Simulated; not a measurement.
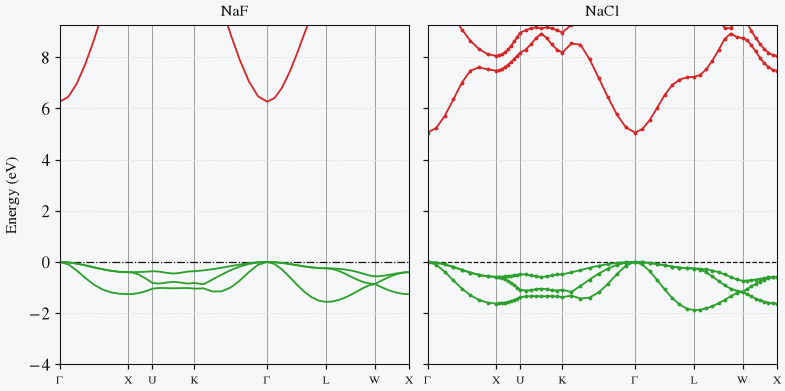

Band structures of two compounds with space group Fm-3m and 2 atoms in the cell that differ in one element, each in its own cell. Zero is the valence-band top, or the Fermi level for a metal. DFT, PBE, all-electron PAW with datasets made for the crystal, scalar-relativistic, no spin polarisation.

Question: What does putting Cl in place of F do to the gap?

Answer: Gaps along the path: NaF 6.27 eV (direct), at 12.5 Å³ per atom; NaCl 5.06 eV (direct), at 22.7 Å³ per atom. Going from F to the heavier Cl narrows the gap by 1.21 eV.

Time and hardware: of two timed runs behind this (inputs of 2 atoms), the shorter took 6.5 s of wall time and the longer 9.7 s, on one thread (processor not recorded). The program was a development build.
